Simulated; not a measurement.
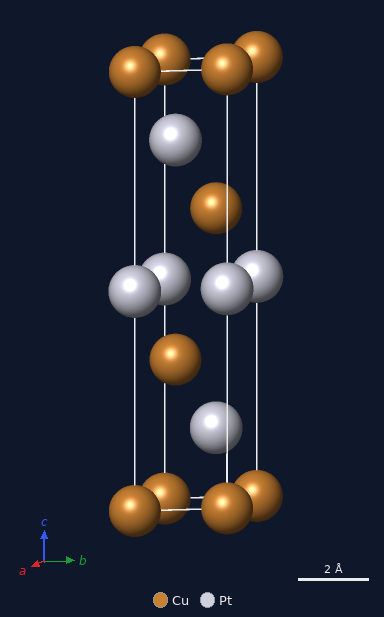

Drawn in the spheres-only manner and seen slightly off an axis. The conventional unit cell is drawn as a box.

Describe the crystal.

The formula is CuPt. The space group is R-3m (No. 166); the lattice is rhombohedral (trigonal R). Atoms per cell: 6 (3 Cu, 3 Pt). Cu is coordinated by six Cu and six Pt in a cuboctahedral arrangement (about 2.7 Å to Cu, 2.6 Å to Pt). The coordination shell of Pt holds six Cu and six Pt in a cuboctahedral arrangement (about 2.6 Å to Cu, 2.7 Å to Pt).

The model was built from a structure listed in the Materials Project. Atoms and cell were optimised with the program, DFT PBEsol, scalar-relativistic, plane waves, PAW.

Run time: a run of the PBEsol cell relaxation behind this (2 atoms in its input) took 2.6 min of wall time on one thread of Arm Neoverse V1, with a peak memory of 0.59 GiB. The host was shared, and the program was a development build.
